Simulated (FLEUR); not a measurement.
## Pt: 5 runs along one coordinate

System: Pt (2 atoms in the cell).
Method: Kohn-Sham DFT of a periodic cell, LDA, all-electron, no spin polarisation (FLEUR MaX-R8.1 (later development tree)).

The 5 runs differ only in the geometry, by an even scaling of the cell at fixed fractional positions. The structure derives from a Materials Project entry.

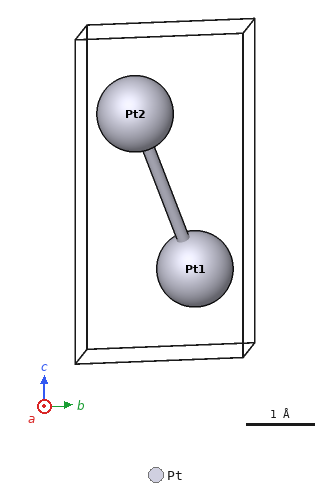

Figure 1. The structure of run 3 (ball-and-stick view of the cell of the calculation, seen at an oblique angle; atoms are numbered from 1 in the order of the input). An atom can appear more than once, as a periodic image.

## Input of run 3
```
<?xml version="1.0" encoding="UTF-8" standalone="no"?>
<fleurInput fleurInputVersion="0.39">
   <comment>
      Pt                                                                                                  
   </comment>
   <calculationSetup>
      <cutoffs Kmax="4.19" Gmax="13.0" GmaxXC="13.0" numbands="0"/>
      <scfLoop itmax="60" minDistance="0.00001" maxIterBroyd="15" imix="Anderson" alpha="0.05" precondParam="0.0" spinf="2.0" sdNocoIR="T"/>
      <coreElectrons ctail="T" frcor="F" kcrel="0" coretail_lmax="0"/>
      <xcFunctional name="vwn" relativisticCorrections="F"/>
      <magnetism jspins="1"/>
      <soc l_soc="F" theta="0.0" phi="0.0" spav="F"/>
      <expertModes spex="0" secvar="F"/>
      <geometryOptimization l_f="F" forcealpha="1.0" forcemix="BFGS" epsdisp="0.00001" epsforce="0.00001"/>
      <ldaU l_linMix="F" mixParam="0.05" spinf="1.0"/>
   </calculationSetup>
   <cell>
      <bzIntegration valenceElectrons="36.0" mode="hist" fermiSmearingEnergy="0.00183747">
         <kPointListSelection listName="default-1"/>
         <!-- k-points included here -->
         <xi:include xmlns:xi="http://www.w3.org/2001/XInclude" href="kpts.xml"> </xi:include>
      </bzIntegration>
      <!-- symmetry operations included here -->
      <xi:include xmlns:xi="http://www.w3.org/2001/XInclude" href="sym.xml"> </xi:include>
      <bulkLattice scale="1.0000000000">
         <bravaisMatrix>
            <row-1>    5.2169019354622055     0.0000000000000000     0.0000000000000000</row-1>
            <row-2>   -2.6084509677311027     4.5179696050925360     0.0000000000000000</row-2>
            <row-3>    0.0000000000000000     0.0000000000000000     9.0558208123838959</row-3>
         </bravaisMatrix>
      </bulkLattice>
   </cell>
   <atomSpecies>
      <species name="Platinum (Pt)" element="Pt" atomicNumber="78">
         <mtSphere radius="2.34" gridPoints="801" logIncrement="0.017"/>
         <atomicCutoffs lmax="10" lnonsphr="10"/>
         <electronConfig flipSpins="F">
            <coreConfig>(1s1/2) (2s1/2) (2p1/2) (2p3/2) (3s1/2) (3p1/2) (3p3/2) (4s1/2) (3d3/2) (3d5/2) (4p1/2) (4p3/2) (4d3/2) (4d5/2) (4f5/2) (4f7/2)</coreConfig>
            <valenceConfig>(5s1/2) (5p1/2) (5p3/2) (6s1/2) (5d3/2) (5d5/2)</valenceConfig>
            <stateOccupation state="(6s1/2)" spinUp="0.500000" spinDown="0.500000"/>
            <stateOccupation state="(5d3/2)" spinUp="1.800000" spinDown="1.800000"/>
            <stateOccupation state="(5d5/2)" spinUp="2.700000" spinDown="2.700000"/>
         </electronConfig>
         <energyParameters s="6" p="6" d="5" f="5"/>
         <lo type="SCLO" l="0" n="5" eDeriv="0"/>
         <lo type="SCLO" l="1" n="5" eDeriv="0"/>
         <lo type="SCLO" l="1" n="5" eDeriv="1"/>
         <lo type="SCLO" l="2" n="5" eDeriv="2"/>
         <lo type="SCLO" l="3" n="5" eDeriv="2"/>
      </species>
   </atomSpecies>
   <atomGroups>
      <atomGroup species="Platinum (Pt)">
         <relPos label="                   1">1.000/3.000 -1.000/3.000 1.000/4.000</relPos>
         <relPos label="                   2">-1.000/3.000 1.000/3.000 -1.000/4.000</relPos>
         <force calculate="T" relaxXYZ="TTT"/>
      </atomGroup>
   </atomGroups>
   <output dos="F" band="F" slice="F">
      <checks vchk="F" cdinf="F"/>
      <bandDOS minEnergy="-.5*Htr" maxEnergy="0.5*Htr" sigma="0.015" storeEVData="T"/>
      <vacuumDOS vacdos="F" integ="F" star="F" nstars="0" locx1="0.0" locy1="0.0" locx2="0.0" locy2="0.0" nstm="0" tworkf="0.0"/>
      <unfoldingBand unfoldBand="F" supercellX="1" supercellY="1" supercellZ="1"/>
      <plotting iplot="0" polar="F">
         <plot TwoD="T" vec1="  1.0  0.0  0.0" vec2="  0.0  1.0  0.0" vec3="  0.0  0.0  1.0" zero="  0.0  0.0  0.0" file="plot"/>
      </plotting>
      <chargeDensitySlicing numkpt="0" minEigenval="0.0" maxEigenval="0.0" nnne="0" pallst="F"/>
      <specialOutput eonly="F"/>
      <moessbauerParams electricFieldGradient="T" isomerShift="T" coreHyperfine="T" valenceHyperfine="T"/>
      <magneticCircularDichroism mcd="F" energyLo="-10.0" energyUp="0.0"/>
   </output>
  <!-- We include the file relax.xml here to enable relaxations (see documentation) -->
  <xi:include xmlns:xi="http://www.w3.org/2001/XInclude" href="relax.xml"> <xi:fallback/> </xi:include>
</fleurInput>
```

Command:
```bash
inpgen -f crystal.txt -profile fastHighL; fleur_MPI
```

Lattice vectors (Å) and fractional positions of run 3:
```
   2.760666    0.000000    0.000000
  -1.380333    2.390807    0.000000
   0.000000    0.000000    4.792134
Pt  0.333333  0.666667  0.250000
Pt  0.666667  0.333333  0.750000
```

Run 2 has the same physical settings and fractional positions; its lattice vectors (Å) are:
```
   2.723355    0.000000    0.000000
  -1.361677    2.358494    0.000000
   0.000000    0.000000    4.727367
```

## Results, with one run withheld

```tsv
run	volume per atom (Å³)	free energy per atom, from the lowest run given (meV)
1	14.866	0.00
2	15.182	?
3	15.815	49.04
4	16.447	126.43
5	16.763	175.12
```

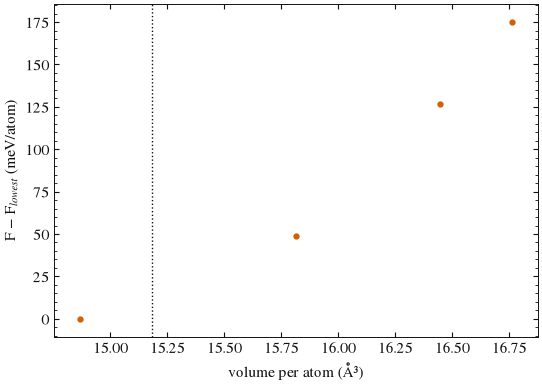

Figure 2. Free energy per atom of the runs given; the dotted line marks run 2.

What should run 2 give?

A quadratic polynomial in V^(−2/3) (the Birch–Murnaghan form), fitted to the 4 runs given, misses them by at most 0.29 meV per atom. With x = V^(−2/3) − 0.15785 Å⁻², it reads F = 62.508 − 16296 x + 1.0614e+06 x² (meV per atom). At run 2 it gives 6.22 meV per atom, and the run itself gives 5.78. The fit has no minimum inside this range.

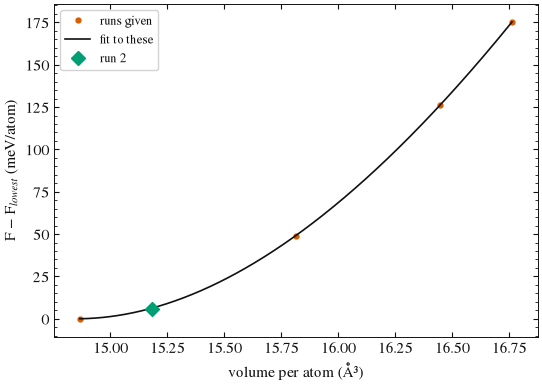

Figure 3. The fit and the withheld run.

## Output (run 2)
```
Welcome to FLEUR        (www.flapw.de)
      MaX-Release 8.1          (www.max-centre.eu)

 ========== k-point set info ==========
 Selected k-point list: default-1
 k-point list type: mesh
 11 x 11 x 6
 Number of k points: 64

 ------------Calculation Setup---------------------------
 Number of MPI-tasks      :            1
 Number of PE/node        :            1
 Number of OMP-threads    :            1
 Most efficient MPI parallelization for:
           1           2           4           8          16          32          64
 Additional eigenvalue parallelization possible
 Number of basis functions:          338
 Approximate size of matrices (H+S) per k-point:         0.002 GB
 --------------------------------------------------------

 Iteration:     1   Distance:      18.31595792 me/bohr^3

 Iteration:     2   Distance:      16.42486404 me/bohr^3

 Iteration:     3   Distance:       7.05799309 me/bohr^3

 Iteration:     4   Distance:       3.00330895 me/bohr^3

 Iteration:     5   Distance:       2.56352159 me/bohr^3

 Iteration:     6   Distance:       0.19663229 me/bohr^3

 Iteration:     7   Distance:       0.17291411 me/bohr^3

 Iteration:     8   Distance:       0.02129668 me/bohr^3

 Iteration:     9   Distance:       0.00694058 me/bohr^3

 Iteration:    10   Distance:       0.00802275 me/bohr^3

 Iteration:    11   Distance:       0.00067026 me/bohr^3

 Iteration:    12   Distance:       0.00077662 me/bohr^3

 Iteration:    13   Distance:       0.00001708 me/bohr^3

 Iteration:    14   Distance:       0.00000368 me/bohr^3

 ********************************************************************
 Run finished successfully
 Stop message:
   all done
 ********************************************************************
```

Notes: Spin–orbit coupling is left out, which matters for Pt.

Time and hardware: 5 timed runs behind this (LDA equation of state; inputs of 2 atoms) took 17 to 20 s of wall time each (median 18 s), on one thread of AMD EPYC 9R45 (Zen 5). The hosts were shared with other jobs, which can slow a run.
